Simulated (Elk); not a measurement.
Take the following structure.

```yaml
crystal:
  lattice:
    - [3.22410, 0.00000, 0.00000]
    - [-1.61205, 2.79215, 0.00000]
    - [0.00000, 0.00000, 8.25819]
  atoms:
    - { symbol: Zn, position: [0.00000, 0.00000, 0.00000] }
    - { symbol: O, position: [0.00000, 0.00000, 0.25000] }
    - { symbol: Zn, position: [0.66667, 0.33333, 0.33333] }
    - { symbol: O, position: [0.66667, 0.33333, 0.58333] }
    - { symbol: Zn, position: [0.33333, 0.66667, 0.66667] }
    - { symbol: O, position: [0.33333, 0.66667, 0.91667] }
```

> Give a crystallographic description of this input.

The stoichiometry is ZnO. Space group: R3m (No. 160). Lattice: rhombohedral (trigonal R). In the cell are 3 Zn, 3 O, which makes 3 formula units. The polyhedra are ZnO4 tetrahedra; they share corners. The neighbours of Zn are four O in a tetrahedral arrangement at 1.98 to 2.06 Å. O is linked to four Zn in a tetrahedral arrangement at 1.98 to 2.06 Å. The bonds build a three-dimensional framework.

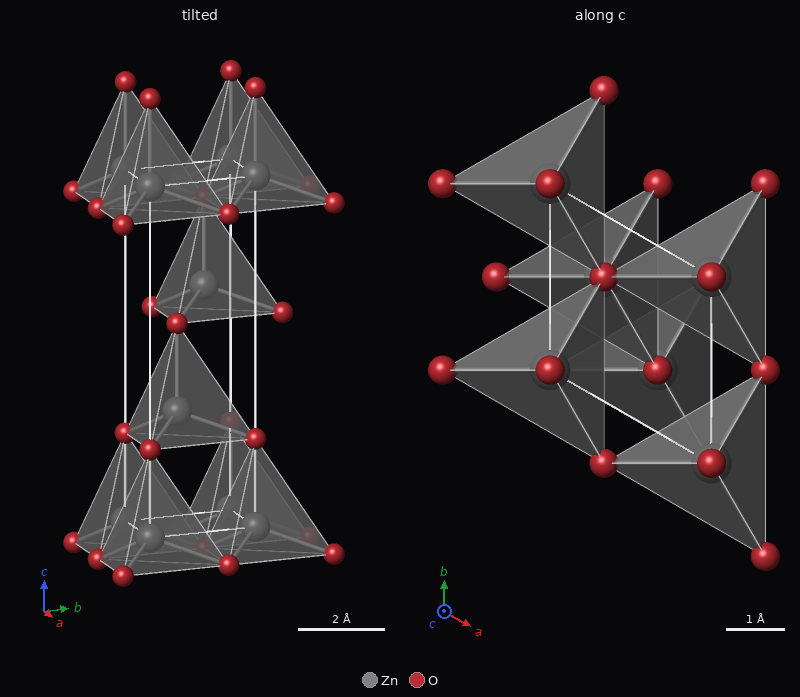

The figure gives a polyhedral picture of the atoms, viewed slightly off an axis and along the c axis. The conventional unit cell is drawn as a box. Some atoms of the next cells are drawn as well. Colours: zinc grey, oxygen red.

Starting structure: a structure as deposited in the Crystallography Open Database. The cell was then strained or its atoms displaced on purpose. It was run through Elk as a DFT input.

Time and hardware: the Elk run behind this (2 atoms in its input) needed 5.8 min (wall time) on one thread (processor not recorded).
